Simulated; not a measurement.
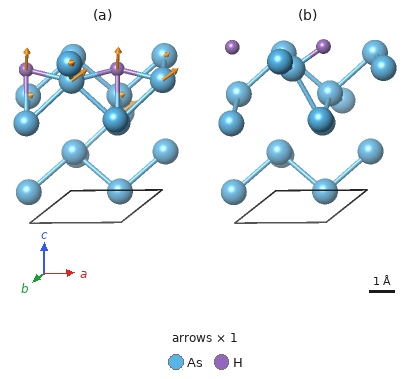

The structure of a slab of composition As$_{6}$H (cut from the Cmce phase) before (left) and after (right) a constrained relaxation, at one scale. The orange arrows give the displacements, at their true length.

The picture is a ball-and-stick view of the cell of the calculation, outlined in the plane, without the vacuum, seen from a free direction.

Case: H put at a hollow As-As-As site. The slab is the (0 0 1) face of As with H on it. 3 atoms are held fixed.

Theory: DFT PBEsol, scalar-relativistic, plane waves, PAW.

The input:
```yaml
crystal:
  lattice:
    - [3.7266140447, 0.0, 0.0]
    - [-1.8633070224, 5.4340663661, 0.0]
    - [0.0, 0.0, 24.9654381428]
  atoms:
    - { symbol: As, position: [0.888111785, 0.7762235701, 0.340470692] }
    - { symbol: As, position: [0.388111785, 0.7762235701, 0.4072515576] }
    - { symbol: As, position: [0.611888215, 0.2237764299, 0.4265541917] }
    - { symbol: As, position: [0.0750816216, 0.1504313107, 0.4937033196] }
    - { symbol: As, position: [0.8284917252, 0.6580802815, 0.4958304324] }
    - { symbol: As, position: [0.2597703393, 0.5205711795, 0.5543545493] }
    - { symbol: H, position: [0.5931036726, 0.1872378462, 0.5151002813] }
basis:
  ecutwfc: 420
kpoints:
  mp_grid: { grid: [8, 6, 1] }
hamiltonian:
  xc: pbesol
scf:
  occupations: { method: gaussian, width: 0.1 }
output:
  forces: true
  eigenvalues: true
  write_density: true
  write_potential: true
  elf: true
  volumetric_format: npy
relax:
  adjacent_minimum: "off"
  f_tol: 0.03
  max_steps: 70
  constraints: [{ sites: [0, 1, 2] }]
efield:
  axis: 3
  dipole_correction: true
  ramp_width: 0.04
```

Launched with:
```bash
dft run input.yaml --threads 1 --pin off --max-ram 3072MiB --backend cpu --events-out ev --progress --plain --runs-dir out
```

Summarise the run.

Answer. After 12 accepted moves (13 points after the start) the energy has fallen by 0.751 eV per cell of the calculation. The largest force component left free by the constraints goes from 0.86 to 0.011 eV/Å. The line search rejected the trial step at point 11 of the run, counted from 0. The largest move is that of H7, 1.08 Å at 46° to the normal (+c side). Largest moves by element: H 1.08 Å, As 0.84 Å. The cell doesn't change. Near-neighbour distances that change, for instance: As3–H7 2.219 → 3.118 Å, As3–As4 2.538 → 3.355 Å, As4–H7 1.950 → 2.612 Å, As4–H7 (another image) 1.947 → 1.563 Å. Bond angles that change, for instance: As4–As5–As6 108.2° → 92.1°, As3–As5–As6 96.0° → 106.4°, As5–As4–As6 141.9° → 152.0°. Cost: 14 min on 1 thread of AMD EPYC 7R43 64-Core Processor (Zen 3), with other jobs on the host, peak memory 0.96 GiB.

Limits of the set-up: the periodic images lie only 3.7 Å apart, so the values are limited by the cell's size.
